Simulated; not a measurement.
# In₂GaAs₃: a changed input and its effect

System: In₂GaAs₃ (I-4m2, 12 atoms in the cell).
Method of the first run: DFT PBE, scalar-relativistic, plane waves, PAW, no spin polarisation.

The structure derives from a Materials Project entry. Text and figures count atoms from 1; the logs count them from 0 in places.

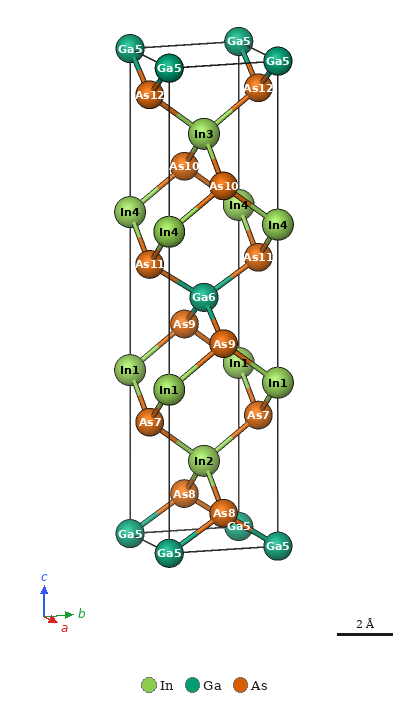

Figure 1. The structure as given in the input (ball-and-stick view of the cell of the calculation, seen slightly off an axis; atoms are numbered from 1 in the order of the input).

Input, the first run:
```yaml
crystal:
  lattice:
    - [4.2632788887, 0.0, 0.0]
    - [0.0, 4.2632788887, 0.0]
    - [0.0, 0.0, 18.2038471382]
  atoms:
    - { symbol: In, position: [0.0, 0.0, 0.3371109869] }
    - { symbol: In, position: [0.5, 0.5, 0.1628890131] }
    - { symbol: In, position: [0.5, 0.5, 0.8371109869] }
    - { symbol: In, position: [0.0, 0.0, 0.6628890131] }
    - { symbol: Ga, position: [0.0, 0.0, 0.0] }
    - { symbol: Ga, position: [0.5, 0.5, 0.5] }
    - { symbol: As, position: [0.5, 0.0, 0.25] }
    - { symbol: As, position: [0.0, 0.5, 0.0751900457] }
    - { symbol: As, position: [0.0, 0.5, 0.4248099543] }
    - { symbol: As, position: [0.0, 0.5, 0.75] }
    - { symbol: As, position: [0.5, 0.0, 0.5751900457] }
    - { symbol: As, position: [0.5, 0.0, 0.9248099543] }
basis:
  ecutwfc: 420
kpoints:
  mp_grid: { grid: [8, 8, 2] }
hamiltonian:
  xc: pbe
scf:
  occupations: { method: gaussian, width: 0.1 }
output:
  forces: true
  stress: true
  eigenvalues: true
```

Command:
```bash
dft run input.yaml --threads 1 --pin off --max-ram 2560MiB --backend cpu --events-out ev --progress --plain --runs-dir out
```

Hardware: 1 thread of Intel Xeon @ 2.50GHz (Skylake/Cascade Lake), 32 GiB of memory available, shared host.

Output, shortened to warnings, some set-up lines, iterations and results (the first run):
```
Basis set: ecut = 420 eV, 6429 PW (Γ), exchange–correlation on 60×60×250 points (8 copies of the dense FFT grid, shifted against one another)
Symmetry: 16 space group operations
k-points: 30 of 128
Initial density: superposition of atomic densities (neutral atoms: chi_scale 0, normalization atom), corrected by the library's trained network
[...]
SCF iter   1: F=—  HF=-59097.389778 eV  |F-HF|=—  |Δ(HF+E_count)|=         —  Δρ=2.15e-3  dr2=3.36e-2  ethr=1.77e-3  ⟨swp⟩=5.9  Hψ=10995  notcnv=0  defer=7
SCF iter   2: F=—  HF=-59097.392712 eV  |F-HF|=—  |Δ(HF+E_count)|=   2.93e-3  Δρ=2.58e-3  dr2=5.24e-2  ethr=2.00e-5  ⟨swp⟩=2.0  Hψ=5320  notcnv=0  defer=319
SCF iter   3: F=—  HF=-59097.375956 eV  |F-HF|=—  |Δ(HF+E_count)|=   1.68e-2  Δρ=5.13e-4  dr2=5.51e-3  ethr=2.00e-5  ⟨swp⟩=2.0  Hψ=4356  notcnv=0  defer=319
SCF iter   4: F=—  HF=-59097.374719 eV  |F-HF|=—  |Δ(HF+E_count)|=   1.24e-3  Δρ=1.78e-4  dr2=7.47e-4  ethr=3.28e-6  ⟨swp⟩=3.0  Hψ=5223  notcnv=0  defer=199
SCF iter   5: F=—  HF=-59097.374577 eV  |F-HF|=—  |Δ(HF+E_count)|=   1.42e-4  Δρ=6.05e-5  dr2=1.22e-5  ethr=4.45e-7  ⟨swp⟩=2.0  Hψ=3297  notcnv=0  defer=199
SCF iter   6: F=—  HF=-59097.374552 eV  |F-HF|=—  |Δ(HF+E_count)|=   2.54e-5  Δρ=1.79e-5  dr2=1.20e-6  ethr=7.27e-9  ⟨swp⟩=2.0  Hψ=5422  notcnv=0  defer=9
SCF iter   7: F=—  HF=-59097.374553 eV  |F-HF|=—  |Δ(HF+E_count)|=   8.77e-7  Δρ=7.19e-6  dr2=1.81e-7  ethr=7.13e-10  ⟨swp⟩=2.0  Hψ=4627  notcnv=0  defer=9
SCF iter   8: F=-59097.374553 eV  HF=-59097.374553 eV  |F-HF|=3.85e-9  |Δ(HF+E_count)|=   1.08e-8  Δρ=1.48e-6  dr2=4.59e-9  ethr=5.95e-11  ⟨swp⟩=8.8  Hψ=11647  notcnv=0
SCF 1 converged in 8 iterations: F = -59097.374553 eV  dr2 = 4.59e-9
SCF converged after 8 iterations
Free energy (F): -59097.374553 eV
Harris-Foulkes:  -59097.374553 eV  (|F-HF|=3.85e-9)
Internal energy: -59097.372973 eV  (E = F + TS)
E sigma→0 (E₀):  -59097.373763 eV
Entropy (-TS):   -0.001580 eV (-0.132 meV/atom)
Fermi energy:    7.238415 eV
--- Per-component energies (eV) ---
  E_band       = -1986.397863
  E_kinetic    = 1817.386723
  E_local      = -21581.143738  (includes V_loc(G=0)·N_el)
  E_nonlocal   = -1704.934725
  E_hartree    = 10557.561648
  E_xc         = -1470.862934
  E_vxc        = -983.697680  (∫ρ·V_xc dr)
  E_paw        = -31611.683941  (= ΣΔE_a)
  E_vpaw       = -649.128367  (= ΣTr[D̂ρ^β])
  E_aug_tail   = -0.000061  (compensation charges beyond the density's cutoff)
  E_ewald      = -15103.695945
  E_smearing   = -0.001580  (= −TS)
  E_closure    = 0.000000  (closes the sum)
  Σ components = -59097.374553   (vs F -59097.374553, Δ=0.00e0)
--- Forces (eV/Å), atoms counted from 1 ---
  atom   1  In     0.00000000     0.00000000    -0.00247579
  atom   2  In    -0.00000000     0.00000000     0.00247579
  atom   3  In     0.00000000     0.00000000    -0.00247579
  atom   4  In    -0.00000000     0.00000000     0.00247579
  atom   5  Ga     0.00000000    -0.00000000     0.00000000
  atom   6  Ga     0.00000000    -0.00000000    -0.00000000
  atom   7  As    -0.00000000     0.00000000     0.00000000
  atom   8  As     0.00000000    -0.00000000    -0.00504634
  atom   9  As     0.00000000     0.00000000     0.00504634
  atom  10  As    -0.00000000    -0.00000000     0.00000000
  atom  11  As     0.00000000     0.00000000    -0.00504634
  atom  12  As     0.00000000     0.00000000     0.00504634
  max |Σ_I F_I| component: 2.60e-17 eV/Å
--- Stress (GPa, compression-positive) ---
        0.009810       0.000000       0.000000
        0.000000       0.009810      -0.000000
        0.000000      -0.000000      -0.010436
  P = ⅓ Tr σ = 0.0031 GPa (0.031 kbar)
```

The input of the second run differs as follows (lines with − go, lines with + come):
```diff
+  dispersion: d3bj
+total_charge: 1
```

Predict how the results change.

The total energies belong to different systems, so their difference says nothing on which is more stable or more accurate. The pressure goes from 0.00 to −1.61 GPa. The largest force goes from 0.005 to 0.075 eV/Å. A charged cell is computed with a uniform neutralising background, so its energy and pressure depend on the cell and aren't those of a real crystal. The number of SCF iterations is the same.

Output, shortened to warnings, some set-up lines, iterations and results (the second run):
```
Basis set: ecut = 420 eV, 6429 PW (Γ), exchange–correlation on 60×60×250 points (8 copies of the dense FFT grid, shifted against one another)
Symmetry: 16 space group operations
k-points: 30 of 128
Initial density: superposition of atomic densities (neutral atoms scaled as one to the charged cell's electrons: chi_scale 0, normalization atom), corrected by the library's trained network
[...]
SCF iter   1: F=—  HF=-59108.234639 eV  |F-HF|=—  |Δ(HF+E_count)|=         —  Δρ=1.66e-2  dr2=7.24e-1  ethr=1.77e-3  ⟨swp⟩=5.9  Hψ=11223  notcnv=0  defer=6
SCF iter   2: F=—  HF=-59108.117086 eV  |F-HF|=—  |Δ(HF+E_count)|=   1.18e-1  Δρ=1.25e-2  dr2=3.81e-1  ethr=4.34e-4  ⟨swp⟩=3.0  Hψ=6392  notcnv=0  defer=321
SCF iter   3: F=—  HF=-59107.895792 eV  |F-HF|=—  |Δ(HF+E_count)|=   2.21e-1  Δρ=2.11e-3  dr2=1.22e-2  ethr=2.28e-4  ⟨swp⟩=2.3  Hψ=4758  notcnv=0  defer=321
SCF iter   4: F=—  HF=-59107.885669 eV  |F-HF|=—  |Δ(HF+E_count)|=   1.01e-2  Δρ=5.86e-4  dr2=8.92e-4  ethr=7.28e-6  ⟨swp⟩=2.0  Hψ=4584  notcnv=0  defer=321
SCF iter   5: F=—  HF=-59107.885516 eV  |F-HF|=—  |Δ(HF+E_count)|=   1.53e-4  Δρ=1.25e-4  dr2=2.62e-5  ethr=5.34e-7  ⟨swp⟩=2.0  Hψ=4361  notcnv=0  defer=321
SCF iter   6: F=—  HF=-59107.885538 eV  |F-HF|=—  |Δ(HF+E_count)|=   2.17e-5  Δρ=2.90e-5  dr2=3.86e-6  ethr=1.57e-8  ⟨swp⟩=2.0  Hψ=4786  notcnv=0  defer=321
SCF iter   7: F=—  HF=-59107.885540 eV  |F-HF|=—  |Δ(HF+E_count)|=   1.75e-6  Δρ=6.06e-6  dr2=1.35e-7  ethr=2.31e-9  ⟨swp⟩=2.0  Hψ=5211  notcnv=0  defer=321
SCF iter   8: F=-59107.885540 eV  HF=-59107.885540 eV  |F-HF|=5.35e-9  |Δ(HF+E_count)|=   1.62e-8  Δρ=1.39e-6  dr2=6.24e-9  ethr=5.99e-11  ⟨swp⟩=10.1  Hψ=14981  notcnv=0
SCF 1 converged in 8 iterations: F = -59107.885540 eV  dr2 = 6.24e-9
SCF converged after 8 iterations
Free energy (F): -59107.885540 eV
Harris-Foulkes:  -59107.885540 eV  (|F-HF|=5.35e-9)
Internal energy: -59107.871286 eV  (E = F + TS)
E sigma→0 (E₀):  -59107.878413 eV
Entropy (-TS):   -0.014254 eV (-1.188 meV/atom)
Fermi energy:    6.672655 eV
--- Per-component energies (eV) ---
  E_band       = -2005.564493
  E_kinetic    = 1804.740496
  E_local      = -21569.568492  (includes V_loc(G=0)·N_el)
  E_nonlocal   = -1706.176808
  E_hartree    = 10542.744052
  E_xc         = -1460.887916
  E_vxc        = -970.642478  (∫ρ·V_xc dr)
  E_paw        = -31611.397096  (= ΣΔE_a)
  E_vpaw       = -649.405318  (= ΣTr[D̂ρ^β])
  E_aug_tail   = -0.000061  (compensation charges beyond the density's cutoff)
  E_ewald      = -15103.695945
  E_disp       = -3.629517  (pairwise vdW)
  E_smearing   = -0.014254  (= −TS)
  E_closure    = 0.000000  (closes the sum)
  E_deformation_potential = 12.949529  (in the stress; not in F)
  Σ components = -59107.885540   (vs F -59107.885540, Δ=0.00e0)
--- Forces (eV/Å), atoms counted from 1 ---
  atom   1  In     0.00000000     0.00000000    -0.00874920
  atom   2  In    -0.00000000     0.00000000     0.00874920
  atom   3  In     0.00000000     0.00000000    -0.00874920
  atom   4  In    -0.00000000     0.00000000     0.00874920
  atom   5  Ga     0.00000000     0.00000000     0.00000000
  atom   6  Ga     0.00000000     0.00000000    -0.00000000
  atom   7  As     0.00000000     0.00000000    -0.00000000
  atom   8  As    -0.00000000    -0.00000000    -0.07489262
  atom   9  As    -0.00000000    -0.00000000     0.07489262
  atom  10  As     0.00000000     0.00000000    -0.00000000
  atom  11  As    -0.00000000     0.00000000    -0.07489262
  atom  12  As    -0.00000000    -0.00000000     0.07489262
  max |Σ_I F_I| component: 5.55e-17 eV/Å
--- Stress (GPa, compression-positive) ---
       -1.710331       0.000000       0.000000
        0.000000      -1.710331      -0.000000
        0.000000      -0.000000      -1.412028
  P = ⅓ Tr σ = -1.6109 GPa (-16.109 kbar)
```

The two runs side by side:

| quantity | the first run | the second run |
| --- | --- | --- |
| outcome | converged | converged |
| free energy per atom (eV) | −4924.7812 | −4925.6571 |
| energy per atom, smearing taken to zero (eV) | −4924.7811 | −4925.6565 |
| gap on the mesh (eV) | 0.00 | 0.00 |
| pressure (GPa) | 0.00 | −1.61 |
| largest force (eV/Å) | 0.005 | 0.075 |
| SCF iterations | 8 | 8 |
| irreducible k-points | 30 | 30 |
| plane waves at Γ | 6429 | 6429 |
| wall time (shared host) | 76 s | 80 s |
